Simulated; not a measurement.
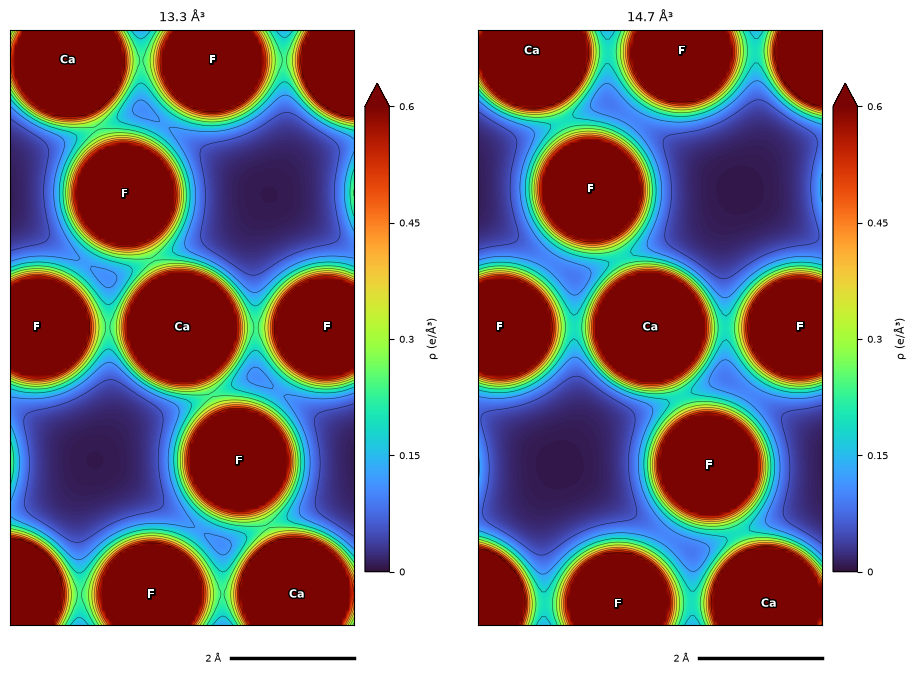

CaF2. The valence electron density of cells scaled evenly to different volumes (given per atom above each panel), on the (111) plane of each (indices in the axes of the cell below), at one length scale and on one colour scale.

A structure from a database of computed crystals, not necessarily the ambient phase.

Theory: Kohn-Sham DFT of a periodic cell, LDA, built-in PAW.

The density is the valence pseudo-density of a PAW calculation; it isn't the true density close to the nuclei.

The largest cell:

```
Ca F
1.0
     3.79892    0.00000    0.00000
     0.00000    3.79892    0.00000
     0.00000    0.00000    3.06267
Ca F
1 2
Direct
  0.00000 0.00000 0.50000
  0.50000 0.00000 0.00000
  0.00000 0.50000 0.00000
```

| volume (Å³/atom) | Ca–F contact in the plane (Å) | ρ at its midpoint (e/Å³) | pressure (GPa) | gap on the mesh (eV) | 
| --- | --- | --- | --- | --- |
| 13.32 | 2.359 | 0.237 | −3.8 | 4.95 | 
| 13.60 | 2.376 | ? | ? | ? | 
| 14.73 | 2.440 | 0.195 | −10.2 | 4.96 | 

**What values belong in the row with question marks?**

Over the known rows ln ρ falls by 2.41 per Å of Ca–F distance (the line through the two), which gives 0.227 e/Å³ at 2.376 Å; the calculation gives 0.227 e/Å³. For the pressure, a straight line in volume between the neighbouring rows gives −5.1 GPa; the calculation gives −5.5, lower because pressure rises ever faster on compression. For the gap on the mesh, a straight line in volume between the neighbouring rows gives 4.95 eV; the calculation gives 4.96.

Timing: 3 timed runs behind this (LDA single point; inputs of 3 atoms) took 1.8 to 2.2 s of wall time each, on one thread of Intel Xeon at 2.3 GHz. Launch command: `dft run input.yaml --threads 1 --pin off --max-ram 3584MiB --backend cpu --events-out ev --progress --plain --runs-dir out`. The hosts were shared, so the times are rough. The program was a development build.
